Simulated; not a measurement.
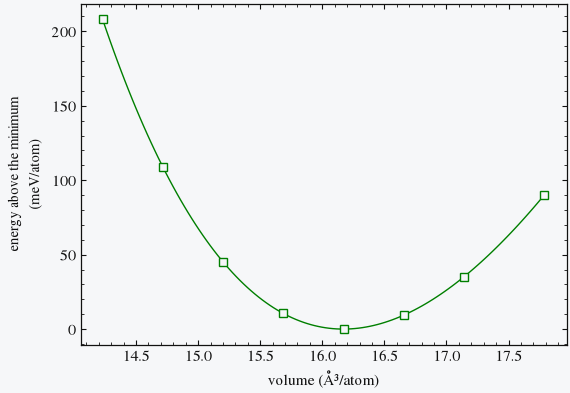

The picture above shows the energy above the minimum against volume.

Computed with an electronic-structure code: third-order Birch-Murnaghan fit to density functional energies at scaled volumes of the given relaxed cell, shape and atoms relaxed at each volume (as far as symmetry leaves them free); energies count from the fitted minimum; plane waves with PAW datasets, Γ-centred k mesh. Level: r2SCAN, no spin polarisation.

### For which of these solids was it computed?
A. InPt₃, Pm-3m (No. 221)
B. YBRh₃, Pm-3m (No. 221)
C. CsCdCl₃, Pm-3m (No. 221)
D. LiCl, Fm-3m (No. 225)

A, InPt₃: energy above the minimum from 0.0 meV/atom to 208.1 meV/atom, V0 16.17 Å³/atom, B0 218 GPa. The others give: LiCl, energy above the minimum from 0.0 meV/atom to 32.8 meV/atom, V0 16.7 Å³/atom, B0 34.8 GPa; YBRh₃, energy above the minimum from 0.0 meV/atom to 161.9 meV/atom, V0 14.55 Å³/atom, B0 196 GPa; CsCdCl₃, energy above the minimum from 0.0 meV/atom to 60.0 meV/atom, V0 29.07 Å³/atom, B0 35.6 GPa.

Cost: 32 of the runs behind this (inputs of 2 to 5 atoms) needed 1.6 to 73 s of wall time each (median 14 s), on 1 to 2 threads of various Arm Neoverse and Intel Xeon processors. The hosts were shared with other jobs. The program was a development build.
